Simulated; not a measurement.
**HRh: density, localisation and related maps**

```
Rh H
1.0
     3.97056    0.00000    0.00000
     0.00000    3.97056    0.00000
     0.00000    0.00000    3.97056
Rh H
4 4
Direct
  0.00000 0.00000 0.00000
  0.50000 0.50000 0.00000
  0.50000 0.00000 0.50000
  0.00000 0.50000 0.50000
  0.50000 0.00000 0.00000
  0.00000 0.50000 0.00000
  0.00000 0.00000 0.50000
  0.50000 0.50000 0.50000
```

Space group Fm-3m; a structure from a database of computed crystals, not necessarily the ambient phase; computed pressure about 13 GPa in this cell.

Method: Kohn-Sham DFT of a periodic cell, PBE, built-in PAW.

The density is the valence pseudo-density of a PAW calculation; it isn't the true density close to the nuclei.

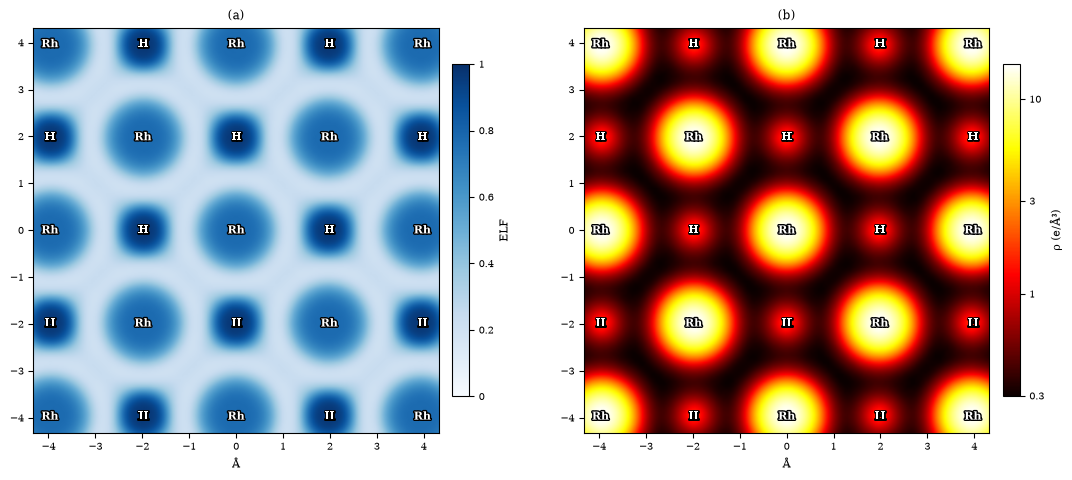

Figure 1. (a) electron localisation function; (b) valence electron density on the (100) plane of the conventional cell.

What do the fields say about this system?

Atoms in the plane: Rh and H. Rh–H (1.99 Å): ρ at the midpoint is about 0.74 e/Å³; the ELF climbs to about 0.95 towards the hydrogen. Between the atoms the lowest density in this plane is 0.3 e/Å³. The features right at Rh lie inside the PAW spheres, where the map follows smoothed inner orbitals and isn't to be read closely.

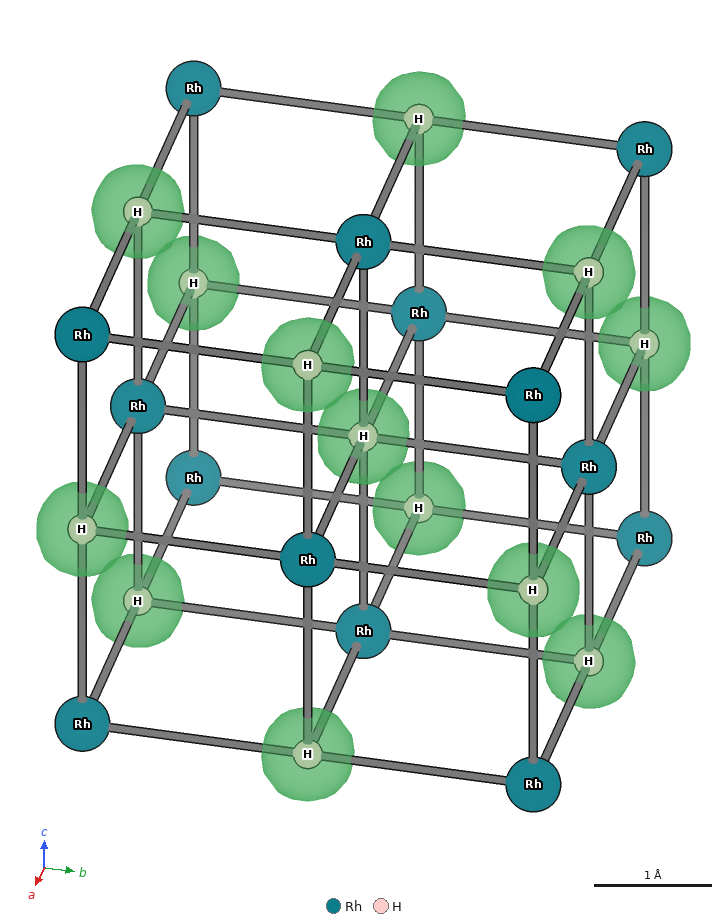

Figure 2. Isosurface of the electron localisation function at 0.8 (green), seen at an oblique angle. Only the valence region is drawn (cores and ρ < 0.01 e/Å³ removed). Sticks mark near contacts.

Describe the localisation domains.

The surface consists of four regions around hydrogen nuclei, counted in one cell of 8 atoms. Regions shared between cells count once.

Metal or insulator at this level of theory?

It has no gap at the Fermi level in this calculation.

The PBE single point behind this (2 atoms in its input) took 0.69 s on 2 threads of Arm Neoverse V1, with a peak memory of 0.26 GiB. The command was `dft run input.yaml --threads 2 --pin off --max-ram 5120MiB --backend cpu --events-out ev --progress --plain --runs-dir out`. The host was shared with other jobs. The program was a development build.
